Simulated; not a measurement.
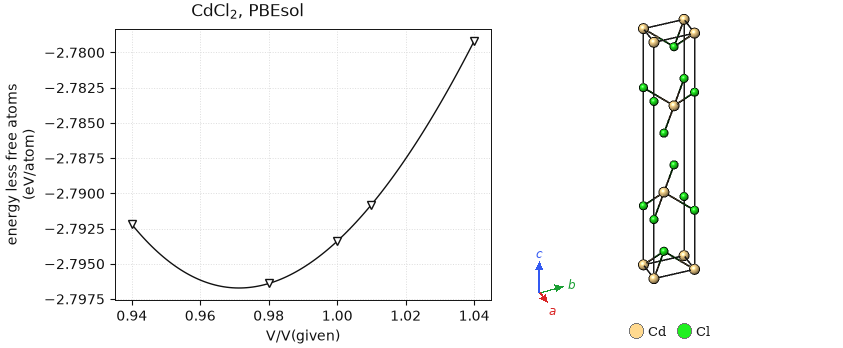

The figure shows the energy less free atoms against V/V(given) for CdCl₂, space group R-3m (No. 166). The conventional cell is drawn beside the plot.

The given structure:
```yaml
crystal:
  lattice:
    - [1.92673, 1.11240, 5.81921]
    - [-1.92673, 1.11240, 5.81921]
    - [0.00000, -2.22479, 5.81921]
  atoms:
    - { symbol: Cd, position: [0.00000, 0.00000, 0.00000] }
    - { symbol: Cl, position: [0.75000, 0.75000, 0.75000] }
    - { symbol: Cl, position: [0.25000, 0.25000, 0.25000] }
```

Calculation: periodic Kohn-Sham DFT of a crystal at fixed atoms, scaled to the stated factor times the given cell; pressure positive in compression, energy less spherical unpolarised free atoms. Level: PBEsol.

- method: all-electron LAPW
- relativity: scalar
- k mesh: 8×8×8
- occupations: Fermi–Dirac
- smearing width: 0.02 eV
- basis error target: 1 (meV/atom)
- nucleus: Gaussian

V(given) is 24.94 Å³/atom.

From this curve and the settings, what does the calculation give for the pressure at the same points?

The pressure falls from 1.877 GPa at V/V(given) 0.94 to −3.052 GPa at 1.04, and changes sign near 0.97.

```csv
V/V(given),pressure (GPa)
0.94,1.877
0.98,-0.455
1.00,-1.427
1.01,-1.871
1.04,-3.052
```

Limits of the calculation: the atomic fractions, and in a volume scan the shape, are frozen while scaling, which makes layered, chain and framework solids too stiff.

Time and hardware: 5 timed runs behind this (inputs of 3 atoms) took 16 to 27 s of wall time each (median 16 s), on one thread of Intel Xeon 6975P-C (Granite Rapids). Launch command: `dft run input.yaml --threads 1 --pin off --max-ram 4096MiB --backend cpu --events-out ev --progress --plain --runs-dir out`. The hosts were shared, so the times are rough. The program was a development build.
